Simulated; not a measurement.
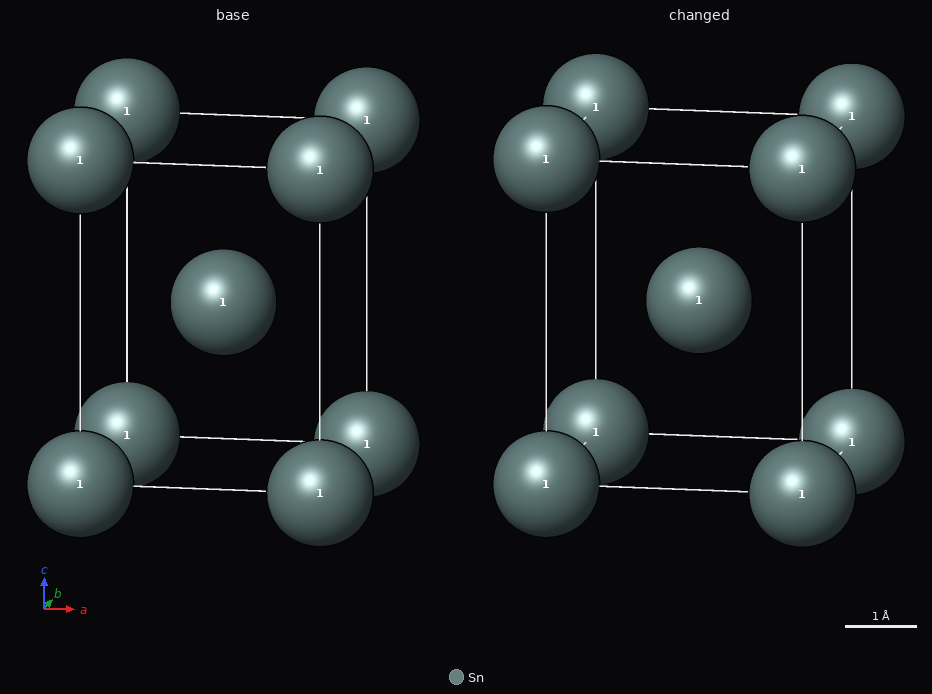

Left: a symmetric starting cell of Sn. Right: the same structure after one change, at the same scale. Style: spheres-only. Shown: the conventional cell (2 times the calculation's cell), slightly off an axis. Lengths and directions refer to the drawn axes.

Level of theory: DFT PBEsol, scalar-relativistic, plane waves, PAW. Set-up: plane-wave cutoff 420 eV; k-point mesh 16 × 16 × 16; occupations gaussian; smearing width 0.1 eV; no spin polarisation.

What distinguishes the right structure from the left one?

The cell is strained by +6.8 % along a, +6.1 % along b, +0.4 % along c (volume +13.8 %), the atoms keeping their fractional coordinates. No relaxation follows. The starting cell wasn't computed here and needn't be at equilibrium, so the pressure needn't be due to the change alone.

What does the change do?

Near-neighbour distances before and after: Sn–Sn 3.453 → 3.687 Å, Sn–Sn 3.551 → 3.767 Å, Sn–Sn 3.406 → 3.530 Å. The space group stays Immm (No. 71). The pressure is −7.2 GPa (not all of it need come from the change, since the unchanged cell can be under pressure at this level too). The principal stresses (compression positive) are −7.0 GPa along c, −7.1 GPa along a, −7.5 GPa along b. All forces vanish by symmetry.

The PBEsol single point behind this took 15 s on one thread (processor not recorded). Command: `dft run input.yaml --threads 1 --pin off --max-ram 1331MiB --backend cpu --events-out ev --progress --plain --runs-dir out`. The program was a development build.
